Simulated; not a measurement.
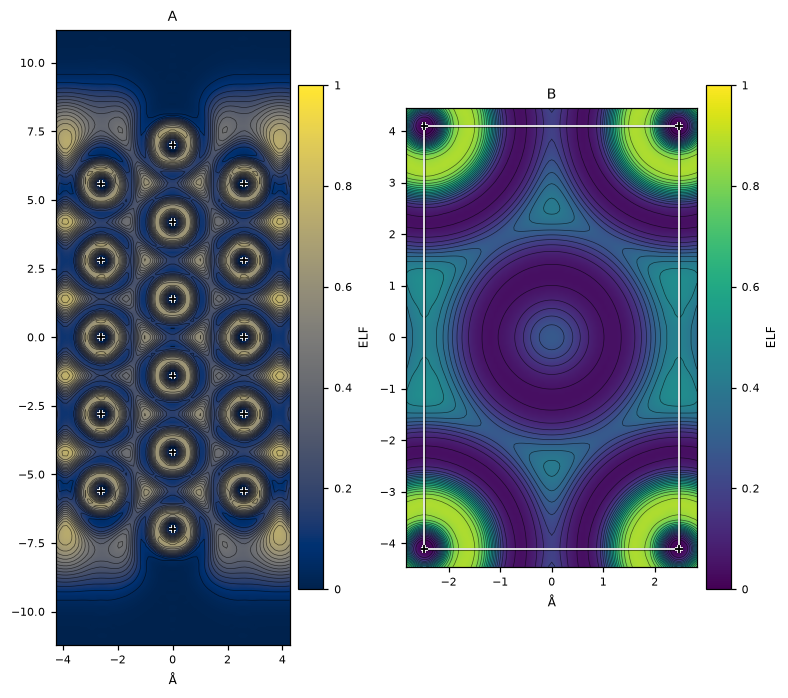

The ELF of 2 systems, each on a plane through atoms (crosses mark nuclei in the plane).

Method: DFT PBEsol, scalar-relativistic, plane waves, PAW.

System 1: Rb, the (010) plane of the conventional cell. Space group P6₃/mmc; a cell that goes back to a database of computed crystals (as listed there, or changed since), not necessarily the ambient phase.

System 2: Ti (slab), the (110) plane of the calculation cell, a cut from vacuum to vacuum. Changed on purpose from its base cell (repeats removed: -2); not relaxed (largest force 1.1 eV/Å); computed without spin polarisation.

```cif
data_structure
_symmetry_space_group_name_H-M 'P 1'
_symmetry_Int_Tables_number 1
_cell_length_a 4.5153
_cell_length_b 4.5153
_cell_length_c 28.9940
_cell_angle_alpha 90.000
_cell_angle_beta 90.000
_cell_angle_gamma 120.000
_cell_volume 511.93
loop_
_atom_site_label
_atom_site_type_symbol
_atom_site_fract_x
_atom_site_fract_y
_atom_site_fract_z
_atom_site_occupancy
Ti1 Ti 0.00000 0.00000 0.25867 1
Ti2 Ti 0.33333 0.66667 0.30694 1
Ti3 Ti 0.66667 0.33333 0.30694 1
Ti4 Ti 0.00000 0.00000 0.35520 1
Ti5 Ti 0.33333 0.66667 0.40347 1
Ti6 Ti 0.66667 0.33333 0.40347 1
Ti7 Ti 0.00000 0.00000 0.45173 1
Ti8 Ti 0.33333 0.66667 0.50000 1
Ti9 Ti 0.66667 0.33333 0.50000 1
Ti10 Ti 0.00000 0.00000 0.54827 1
Ti11 Ti 0.33333 0.66667 0.59653 1
Ti12 Ti 0.66667 0.33333 0.59653 1
Ti13 Ti 0.00000 0.00000 0.64480 1
Ti14 Ti 0.33333 0.66667 0.69306 1
Ti15 Ti 0.66667 0.33333 0.69306 1
Ti16 Ti 0.00000 0.00000 0.74133 1
```

Match each panel to its system.

Answer. Panel A is system 2, Ti: the plane holds Ti. Ti–Ti (2.80 Å): the ELF is about 0.20 at the midpoint (no shared electron pair shows on this line). Panel B is system 1, Rb: the plane holds Rb. Rb–Rb (4.94 Å): the ELF is about 0.20 at the midpoint (no shared electron pair shows on this line).

Wall times: PBEsol cell relaxation (2 atoms), 12 s on 2 threads; PBEsol single point (16 atoms), 2 min on one thread. The processor wasn't recorded. Launch command of the longer: `dft run input.yaml --threads 1 --pin off --max-ram 3072MiB --backend cpu --events-out ev --progress --plain --runs-dir out`. This isn't a like-for-like benchmark. The program was a development build.
